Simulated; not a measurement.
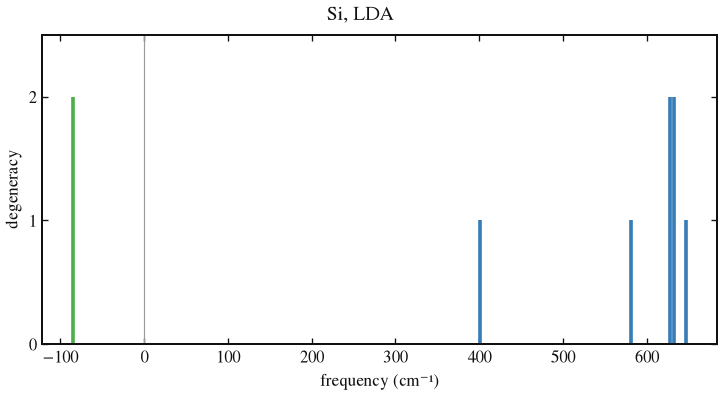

Plotted: zone-centre optical phonon frequencies (the three acoustic modes are left out) for Si, space group P6_3/mmc (No. 194). Imaginary frequencies are drawn as negative.

Starting cell:
```
Si
1.0
     3.51055    0.00000    0.00000
    -1.75527    3.04022    0.00000
     0.00000    0.00000    5.86947
Si
4
Cartesian
  0.0000 2.0268 0.3803
  1.7553 1.0134 3.3151
  0.0000 2.0268 2.5544
  1.7553 1.0134 5.4891
```

Calculation: harmonic phonon frequencies at the zone centre with atoms at rest in the given cell, without the long-range term of polar modes, the three translations left out, imaginary frequencies are negative; plane waves with PAW datasets, Γ-centred k mesh. Level: LDA, no spin polarisation.

```tsv
setting	value
wave cutoff	420 eV
k mesh	12×12×8
occupations	Gaussian
smearing width	0.01 eV
pressure	35 GPa
phonon method	linear response
```

This calculation gives: highest mode 647.0 cm⁻¹ and lowest optical mode 85.0i cm⁻¹.

Now the cell is expanded by 9.3 % in volume, to 17.12 Å³/atom, with shape and atoms relaxed (pressure 18 GPa against 35). How do these quantities change?

The highest mode falls from 647.0 to 587.2 cm⁻¹ (−9.2 %) and the lowest optical mode goes from 85.0i to 21.5 cm⁻¹. The shift of the highest mode amounts to a Grüneisen parameter of 1.09. The imaginary modes vanish with the change.

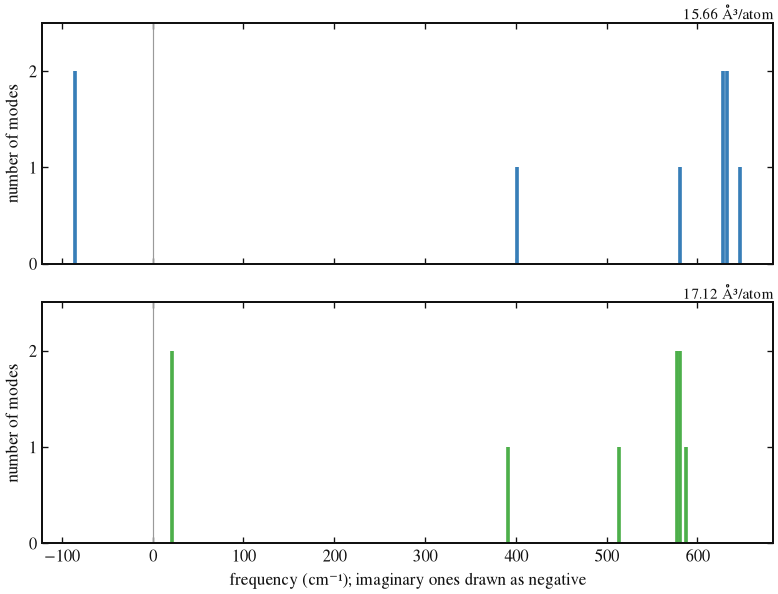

The two results together.

For both, limits of the calculation: metal sensitive to the k mesh; narrow smearing for a metal.

Of two timed runs behind this (LDA phonon), the shorter took 49 s of wall time and the longer 62 s, on one thread of Arm Neoverse V2. Launch command: `dft run input.yaml --threads 1 --pin off --max-ram 3072MiB --backend cpu --events-out ev --progress --plain --runs-dir out`. The hosts were shared, so the times are rough. The program was a development build.
